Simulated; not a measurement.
**What a change does: single-point calculation on Pd**

System: Pd (1 atom in the cell).
Method of the first run: DFT PBE, scalar-relativistic, plane waves, PAW, no spin polarisation.

The structure was made by swapping elements on the sites of another compound; it need not be a known phase. Text and figures count atoms from 1; the logs count them from 0 in places.

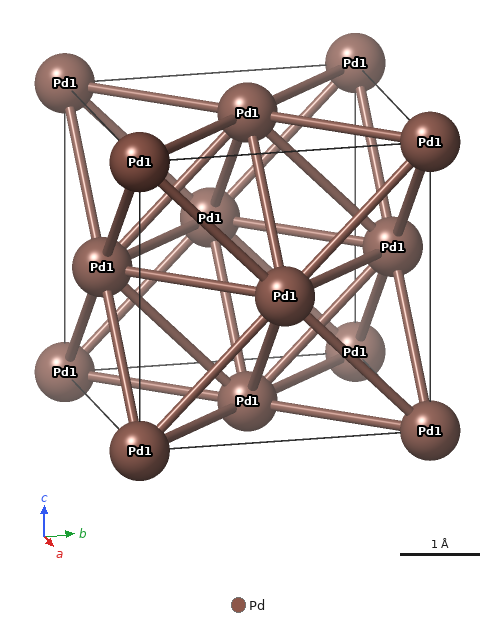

The structure (ball-and-stick view of the cell 4 times as large as that of the calculation, set on its symmetry axes, seen slightly off an axis; atoms are numbered from 1 in the order of the input).

## Input, the first run
```yaml
crystal:
  lattice:
    - [0.0, 1.9030458149, 1.9030458149]
    - [1.9030458149, 0.0, 1.9030458149]
    - [1.9030458149, 1.9030458149, 0.0]
  atoms:
    - { symbol: Pd, position: [0.0, 0.0, 0.0] }
basis:
  ecutwfc: 420
kpoints:
  mp_grid: { grid: [18, 18, 18] }
hamiltonian:
  xc: pbe
scf:
  occupations: { method: gaussian, width: 0.1 }
output:
  forces: true
  stress: true
  eigenvalues: true
```

Hardware: 1 thread of an Arm (aarch64) CPU, shared host.

## Output, shortened to warnings, some set-up lines, iterations and results (the first run)
```
Basis set: ecut = 420 eV, 283 PW (Γ), exchange–correlation on 36×36×36 points (8 copies of the dense FFT grid, shifted against one another)
Symmetry: 48 space group operations
k-points: 195 of 5832
Initial density: superposition of atomic densities (neutral atoms: chi_scale 0, normalization atom), corrected by the library's trained network
[...]
SCF iter   1: F=—  HF=-6972.756835 eV  |F-HF|=—  |Δ(HF+E_count)|=         —  Δρ=4.36e-3  dr2=2.09e-3  ethr=1.77e-3  ⟨swp⟩=5.0  Hψ=14772  notcnv=0
SCF iter   2: F=—  HF=-6972.756505 eV  |F-HF|=—  |Δ(HF+E_count)|=   3.30e-4  Δρ=2.19e-3  dr2=3.27e-4  ethr=1.16e-5  ⟨swp⟩=2.6  Hψ=5280  notcnv=0
SCF iter   3: F=—  HF=-6972.756447 eV  |F-HF|=—  |Δ(HF+E_count)|=   5.86e-5  Δρ=8.78e-4  dr2=2.53e-5  ethr=1.82e-6  ⟨swp⟩=2.2  Hψ=3623  notcnv=0
SCF iter   4: F=—  HF=-6972.756479 eV  |F-HF|=—  |Δ(HF+E_count)|=   3.22e-5  Δρ=1.11e-4  dr2=3.80e-7  ethr=1.40e-7  ⟨swp⟩=2.3  Hψ=4291  notcnv=0
SCF iter   5: F=-6972.756480 eV  HF=-6972.756480 eV  |F-HF|=1.10e-9  |Δ(HF+E_count)|=   7.70e-7  Δρ=5.81e-6  dr2=1.05e-9  ethr=2.11e-9  ⟨swp⟩=2.5  Hψ=4024  notcnv=0
SCF iter   6: F=-6972.756480 eV  HF=-6972.756480 eV  |F-HF|=1.82e-12  |Δ(HF+E_count)|=   1.52e-9  Δρ=5.11e-7  dr2=6.78e-12  ethr=5.84e-12  ⟨swp⟩=1.5  Hψ=7348  notcnv=0
SCF 1 converged in 6 iterations: F = -6972.756480 eV  dr2 = 6.78e-12
SCF converged after 6 iterations
Free energy (F): -6972.756480 eV
Harris-Foulkes:  -6972.756480 eV  (|F-HF|=1.82e-12)
Internal energy: -6972.745877 eV  (E = F + TS)
E sigma→0 (E₀):  -6972.751178 eV
Entropy (-TS):   -0.010603 eV (-10.603 meV/atom)
Fermi energy:    21.697775 eV
--- Per-component energies (eV) ---
  E_band       = -107.299409
  E_kinetic    = 515.927150
  E_local      = -1653.606395  (includes V_loc(G=0)·N_el)
  E_nonlocal   = 217.013398
  E_hartree    = 677.974225
  E_xc         = -169.706787
  E_vxc        = -213.047621  (∫ρ·V_xc dr)
  E_paw        = -3750.298975  (= ΣΔE_a)
  E_vpaw       = -329.534639  (= ΣTr[D̂ρ^β])
  E_aug_tail   = 0.000231  (compensation charges beyond the density's cutoff)
  E_ewald      = -2810.048724
  E_smearing   = -0.010603  (= −TS)
  E_closure    = -0.000000  (closes the sum)
  Σ components = -6972.756480   (vs F -6972.756480, Δ=0.00e0)
--- Forces (eV/Å), atoms counted from 1 ---
  atom   1  Pd     0.00000000     0.00000000     0.00000000
  max |Σ_I F_I| component: 3.29e-32 eV/Å
--- Stress (GPa, compression-positive) ---
       23.721379      -0.000000       0.000000
        0.000000      23.721379      -0.000000
        0.000000      -0.000000      23.721379
  P = ⅓ Tr σ = 23.7214 GPa (237.214 kbar)
```

The second run used a changed input.

## The two runs side by side

| quantity | the first run | the second run |
| --- | --- | --- |
| outcome | converged | converged |
| free energy per atom (eV) | −6972.7565 | −6972.7250 |
| energy per atom, smearing taken to zero (eV) | −6972.7512 | −6972.7191 |
| gap on the mesh (eV) | 0.00 | 0.00 |
| pressure (GPa) | 23.72 | 24.80 |
| largest force (eV/Å) | 0.000 | 0.000 |
| SCF iterations | 6 | 6 |
| irreducible k-points | 195 | 29 |
| plane waves at Γ | 283 | 283 |
| wall time (shared host) | 2.2 s | 0.58 s |

What was changed in the input?

The change (lines with − go, lines with + come):
```diff
-  mp_grid: { grid: [18, 18, 18] }
+  mp_grid: { grid: [8, 8, 8] }
```

The free energy of the second run is 31.5 meV per atom higher, which measures how much it depends on this numerical setting. The pressure goes from 23.72 to 24.80 GPa. The number of SCF iterations is the same. The irreducible k-points go from 195 to 29.

## Output, shortened to warnings, some set-up lines, iterations and results (the second run)
```
Basis set: ecut = 420 eV, 283 PW (Γ), exchange–correlation on 36×36×36 points (8 copies of the dense FFT grid, shifted against one another)
Symmetry: 48 space group operations
k-points: 29 of 512
Initial density: superposition of atomic densities (neutral atoms: chi_scale 0, normalization atom), corrected by the library's trained network
[...]
SCF iter   1: F=—  HF=-6972.727073 eV  |F-HF|=—  |Δ(HF+E_count)|=         —  Δρ=8.67e-3  dr2=8.33e-3  ethr=1.77e-3  ⟨swp⟩=5.0  Hψ=2174  notcnv=0
SCF iter   2: F=—  HF=-6972.725417 eV  |F-HF|=—  |Δ(HF+E_count)|=   1.66e-3  Δρ=4.25e-3  dr2=1.45e-3  ethr=4.63e-5  ⟨swp⟩=2.4  Hψ=759  notcnv=0
SCF iter   3: F=—  HF=-6972.725002 eV  |F-HF|=—  |Δ(HF+E_count)|=   4.15e-4  Δρ=1.54e-3  dr2=7.99e-5  ethr=8.08e-6  ⟨swp⟩=2.2  Hψ=537  notcnv=0
SCF iter   4: F=—  HF=-6972.725017 eV  |F-HF|=—  |Δ(HF+E_count)|=   1.53e-5  Δρ=1.40e-4  dr2=5.33e-7  ethr=4.44e-7  ⟨swp⟩=1.6  Hψ=461  notcnv=0
SCF iter   5: F=-6972.725018 eV  HF=-6972.725018 eV  |F-HF|=1.31e-8  |Δ(HF+E_count)|=   8.34e-7  Δρ=1.35e-5  dr2=4.60e-9  ethr=2.96e-9  ⟨swp⟩=2.6  Hψ=627  notcnv=0
SCF iter   6: F=-6972.725018 eV  HF=-6972.725018 eV  |F-HF|=1.82e-12  |Δ(HF+E_count)|=   1.40e-8  Δρ=6.12e-7  dr2=2.29e-11  ethr=2.55e-11  ⟨swp⟩=1.9  Hψ=1108  notcnv=0
SCF 1 converged in 6 iterations: F = -6972.725018 eV  dr2 = 2.29e-11
SCF converged after 6 iterations
Free energy (F): -6972.725018 eV
Harris-Foulkes:  -6972.725018 eV  (|F-HF|=1.82e-12)
Internal energy: -6972.713265 eV  (E = F + TS)
E sigma→0 (E₀):  -6972.719142 eV
Entropy (-TS):   -0.011753 eV (-11.753 meV/atom)
Fermi energy:    21.813512 eV
--- Per-component energies (eV) ---
  E_band       = -106.497165
  E_kinetic    = 516.216935
  E_local      = -1654.767910  (includes V_loc(G=0)·N_el)
  E_nonlocal   = 217.237984
  E_hartree    = 678.807700
  E_xc         = -169.697827
  E_vxc        = -213.034424  (∫ρ·V_xc dr)
  E_paw        = -3750.461655  (= ΣΔE_a)
  E_vpaw       = -329.765177  (= ΣTr[D̂ρ^β])
  E_aug_tail   = 0.000231  (compensation charges beyond the density's cutoff)
  E_ewald      = -2810.048724
  E_smearing   = -0.011753  (= −TS)
  E_closure    = 0.000000  (closes the sum)
  Σ components = -6972.725018   (vs F -6972.725018, Δ=0.00e0)
--- Forces (eV/Å), atoms counted from 1 ---
  atom   1  Pd     0.00000000     0.00000000     0.00000000
  max |Σ_I F_I| component: 4.11e-32 eV/Å
--- Stress (GPa, compression-positive) ---
       24.800072      -0.000000       0.000000
       -0.000000      24.800072      -0.000000
        0.000000      -0.000000      24.800072
  P = ⅓ Tr σ = 24.8001 GPa (248.001 kbar)
```

For the first run: The cell is under a pressure of 24 GPa at this level, so it is not at its volume of zero pressure. For the second run: The cell is under a pressure of 25 GPa at this level, so it is not at its volume of zero pressure.
